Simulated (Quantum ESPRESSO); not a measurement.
**CaGe₂: 7 runs along one coordinate**

System: CaGe₂ (R-3m, 3 atoms in the cell).
Method: Kohn-Sham DFT of a periodic cell, PBE, SSSP 1.3 efficiency PBE, no spin polarisation (Quantum ESPRESSO 7.5).

The 7 runs differ only in the geometry, by an even scaling of the cell at fixed fractional positions. The structure derives from a Materials Project entry.

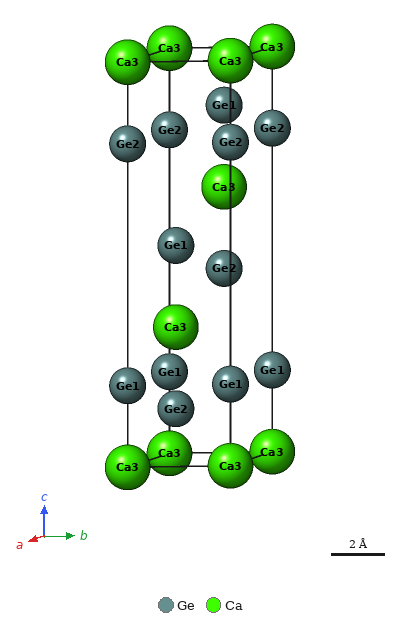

Figure 1. The structure of run 4 (spheres-only view of the cell 3 times as large as that of the calculation, set on its symmetry axes, seen slightly off an axis; atoms are numbered from 1 in the order of the input).

**Input of run 4**
```
&CONTROL
  calculation = 'scf'
  prefix = 'pwscf'
  outdir = './tmp'
  pseudo_dir = './pseudo'
  tprnfor = .true.
  tstress = .true.
  disk_io = 'nowf'
/
&SYSTEM
  ibrav = 0
  nat = 3
  ntyp = 2
  ecutwfc = 55
  ecutrho = 440
  nbnd = 27
  occupations = 'smearing'
  smearing = 'fd'
  degauss = 0.00367493
/
&ELECTRONS
  conv_thr = 6d-10
  electron_maxstep = 120
  mixing_beta = 0.5
/
ATOMIC_SPECIES
Ge    72.6300 ge_pbe_v1.4.uspp.F.UPF
Ca    40.0780 Ca_pbe_v1.uspp.F.UPF
CELL_PARAMETERS angstrom
   1.9876862757    1.1475912063    5.2476105900
  -1.9876862757    1.1475912063    5.2476105900
   0.0000000000   -2.2951824126    5.2476105900
ATOMIC_POSITIONS crystal
Ge     0.2014760000    0.2014760000    0.2014760000
Ge     0.7985240000    0.7985240000    0.7985240000
Ca     0.0000000000    0.0000000000    0.0000000000
K_POINTS automatic
8 8 8 0 0 0
```

Command:
```bash
OMP_NUM_THREADS=1 mpirun -n 2 pw.x -nk 2 -in pw.in > pw.out
```

Lattice vectors (Å) and fractional positions of run 4:
```
   1.987686    1.147591    5.247611
  -1.987686    1.147591    5.247611
   0.000000   -2.295182    5.247611
Ge  0.201476  0.201476  0.201476
Ge  0.798524  0.798524  0.798524
Ca  0.000000  0.000000  0.000000
```

Run 3 differs from it as follows:
```diff
-   1.9876862757    1.1475912063    5.2476105900
-  -1.9876862757    1.1475912063    5.2476105900
-   0.0000000000   -2.2951824126    5.2476105900
+   1.9743456974    1.1398890198    5.2123906658
+  -1.9743456974    1.1398890198    5.2123906658
+   0.0000000000   -2.2797780396    5.2123906658
```

**Results, with one run withheld**

```csv
run,volume per atom (Å³),"free energy per atom, from the lowest run given (meV)",pressure (GPa)
1,22.504,30.68,5.35
2,22.983,17.01,3.84
3,23.461,?,?
4,23.940,2.10,1.24
5,24.419,0.00,0.16
6,24.898,0.93,−0.79
7,25.377,4.56,−1.65
```

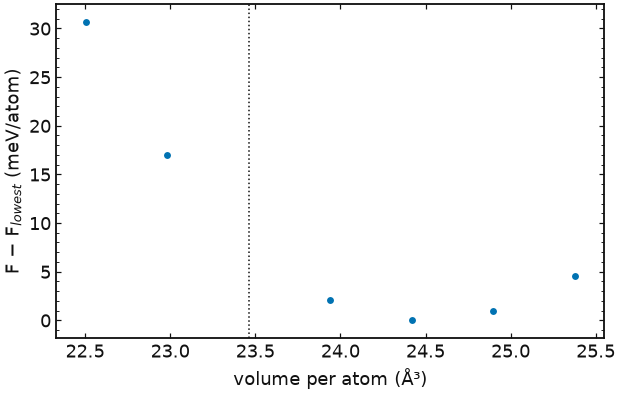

Figure 2. Free energy per atom of the runs given; the dotted line marks run 3.

Estimate the energy of run 3 from the others.

A cubic polynomial in V^(−2/3) (the Birch–Murnaghan form), fitted to the 6 runs given, misses them by at most 0.01 meV per atom. With x = V^(−2/3) − 0.12024 Å⁻², it reads F = 1.7795 + 2152.9 x + 6.368e+05 x² + 2.4225e+06 x³ (meV per atom). At run 3 it gives 7.65 meV per atom, and the run itself gives 7.63. The slope of the fit gives a pressure −dF/dV of 2.47 GPa there, and the run prints 2.47 GPa. The fit has its minimum at 24.504 Å³ per atom, where V d²F/dV² gives 51 GPa. Cell shape and fractional positions are held, so this is the stiffness under even scaling; the relaxed bulk modulus wasn't computed.

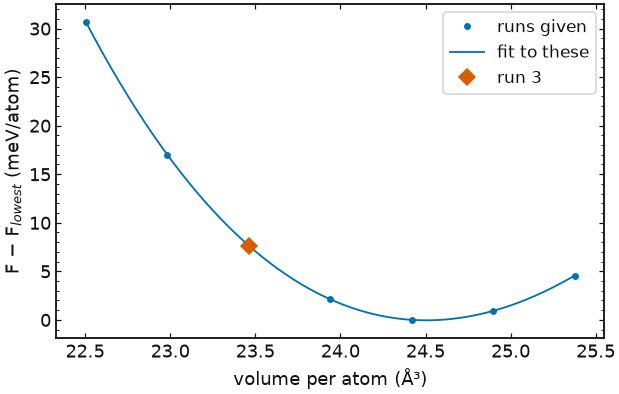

Figure 3. The fit and the withheld run.

**Some lines of the output (run 3)**
```
[...]
     unit-cell volume          =     474.9748 (a.u.)^3
     number of k points=    65  Fermi-Dirac smearing, width (Ry)=  0.0037
     total energy              =    -502.33208835 Ry
     total energy              =    -502.33287015 Ry
     total energy              =    -502.33321880 Ry
     total energy              =    -502.33327101 Ry
     total energy              =    -502.33327550 Ry
     total energy              =    -502.33327601 Ry
     total energy              =    -502.33327605 Ry
     the Fermi energy is     8.9573 ev
!    total energy              =    -502.33327605 Ry
     The total energy is F=E-TS. E is the sum of the following terms:
     Computing stress (Cartesian axis) and pressure
          total   stress  (Ry/bohr**3)                   (kbar)     P=       24.70
```

Time and hardware: 7 timed runs behind this (PBE single point; inputs of 3 atoms) took 1.9 to 2.1 min of wall time each (median 2 min), on 2 MPI ranks of Arm Neoverse V1. The hosts were shared, so the times are rough.
